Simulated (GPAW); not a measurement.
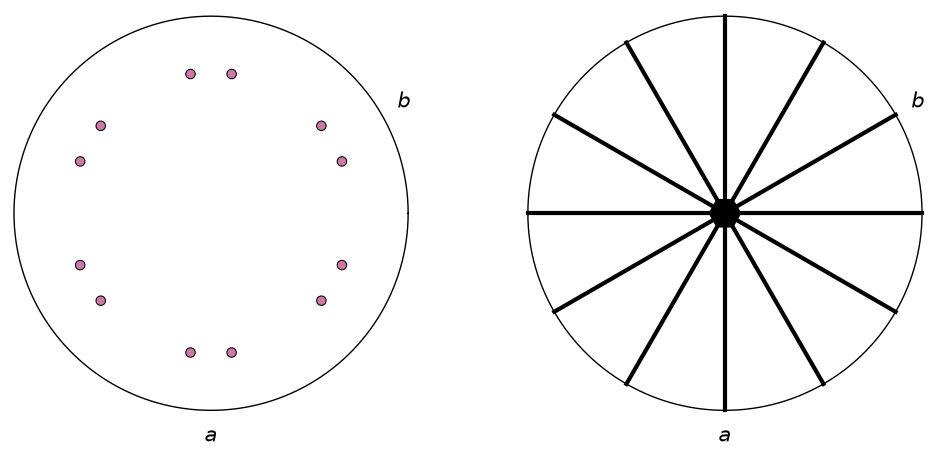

Stereographic projection: filled dots lie in the upper hemisphere, open rings in the lower; heavy lines are mirror planes (a heavy rim: a mirror in the plane of the page); lens, triangle, square and hexagon are 2-, 3-, 4- and 6-fold axes, a lens in an open square is −4, a triangle in an open hexagon −6; thin dashed diameters join the ends of axes that lie in the page; a small open circle marks inversion. The c axis points at the viewer. Left: one general form; right: the symmetry elements. Computed from the symmetry operations of a computed or model structure of composition GaP.

Which point group is this?

6mm (C6v), order 12, hexagonal system: one sixfold axis, six mirror planes.

Which physical properties does it allow?

It is not centrosymmetric; polar, so pyroelectricity and piezoelectricity are allowed; it is not chiral.

The PBE single point behind this (4 atoms in its input) needed 30 s of wall time on one thread of Arm Neoverse V1. The host was shared, so the time is rough.
